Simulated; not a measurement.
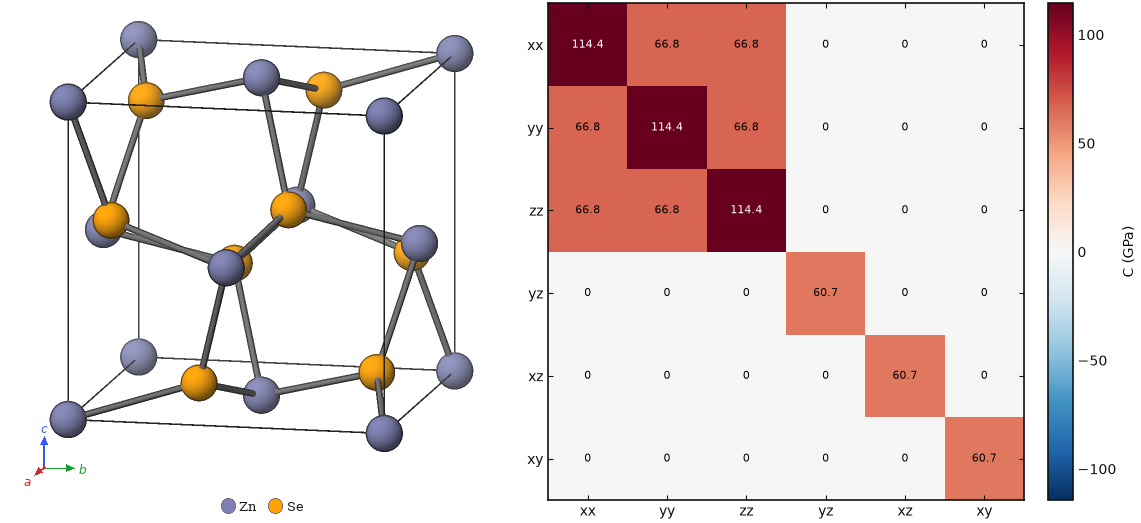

Computed with an electronic-structure code: elastic stress-strain coefficients at zero temperature from small strains of the given cell, Voigt order xx yy zz yz xz xy, Cartesian axes of the cell vectors; plane waves with PAW datasets, Γ-centred k mesh. Level: LDA, no spin polarisation.

- wave cutoff: 420 eV
- k mesh: 6×6×6
- occupations: fixed
- ions: clamped
- strain amplitude: 0.002

Structure:
```yaml
crystal:
  lattice:
    - [6.17263, 0.00000, 0.00000]
    - [0.00000, 6.17263, 0.00000]
    - [0.00000, 0.00000, 6.17263]
  atoms:
    - { symbol: Zn, position: [0.50000, 0.50000, 0.00000] }
    - { symbol: Zn, position: [0.50000, 0.00000, 0.50000] }
    - { symbol: Zn, position: [0.00000, 0.50000, 0.50000] }
    - { symbol: Zn, position: [0.00000, 0.00000, 0.00000] }
    - { symbol: Se, position: [0.11063, 0.88937, 0.38937] }
    - { symbol: Se, position: [0.88937, 0.38937, 0.11063] }
    - { symbol: Se, position: [0.38937, 0.11063, 0.88937] }
    - { symbol: Se, position: [0.61063, 0.61063, 0.61063] }
    - { symbol: Se, position: [0.88937, 0.11063, 0.61063] }
    - { symbol: Se, position: [0.11063, 0.61063, 0.88937] }
    - { symbol: Se, position: [0.61063, 0.88937, 0.11063] }
    - { symbol: Se, position: [0.38937, 0.38937, 0.38937] }
```

Caption: Stiffness matrix in Voigt order for ZnSe₂, space group Pa-3 (No. 205). The cell is drawn beside the plot.

All six eigenvalues of the matrix are positive (the least is 47.6 GPa), so the crystal is mechanically stable as far as clamped-ion constants can tell (a necessary condition). Over all directions E runs from 65 to 146 GPa, a ratio of 2.2. E is 65 GPa along x, y and z alike, and 146 GPa along the body diagonal x + y + z. The Hill averages are K = 83 GPa and G = 42 GPa with the ions clamped, Poisson's ratio 0.28; K/G = 1.98.

Caveats: a crossing between the sampled k points may be missed.

Input file:
```
crystal:
  lattice:
    - [6.1726348124, 0.0, 0.0]
    - [0.0, 6.1726348124, 0.0]
    - [0.0, 0.0, 6.1726348124]
  atoms:
    - { symbol: Zn, position: [0.5, 0.5, 0.0] }
    - { symbol: Zn, position: [0.5, 0.0, 0.5] }
    - { symbol: Zn, position: [0.0, 0.5, 0.5] }
    - { symbol: Zn, position: [0.0, 0.0, 0.0] }
    - { symbol: Se, position: [0.1106348264, 0.8893651736, 0.3893651736] }
    - { symbol: Se, position: [0.8893651736, 0.3893651736, 0.1106348264] }
    - { symbol: Se, position: [0.3893651736, 0.1106348264, 0.8893651736] }
    - { symbol: Se, position: [0.6106348264, 0.6106348264, 0.6106348264] }
    - { symbol: Se, position: [0.8893651736, 0.1106348264, 0.6106348264] }
    - { symbol: Se, position: [0.1106348264, 0.6106348264, 0.8893651736] }
    - { symbol: Se, position: [0.6106348264, 0.8893651736, 0.1106348264] }
    - { symbol: Se, position: [0.3893651736, 0.3893651736, 0.3893651736] }
basis:
  ecutwfc: 420
kpoints:
  mp_grid: { grid: [6, 6, 6] }
hamiltonian:
  xc: lda
scf:
  occupations: { method: fixed }
output:
  forces: true
  stress: true
  eigenvalues: true
elastic:
  mode: clamped_ion
  stencil: two_point
```

Launched with:
```bash
dft run input.yaml --threads 4 --pin off --max-ram 12288MiB --backend cpu --events-out ev --progress --plain --runs-dir out
```

The LDA elastic-constant run behind this (12 atoms in its input) needed 3.8 min of wall time on 4 threads of Intel Xeon at 2.5 GHz (Skylake/Cascade Lake), with a peak memory of 1.9 GiB. The host was shared with other jobs. The program was a development build.
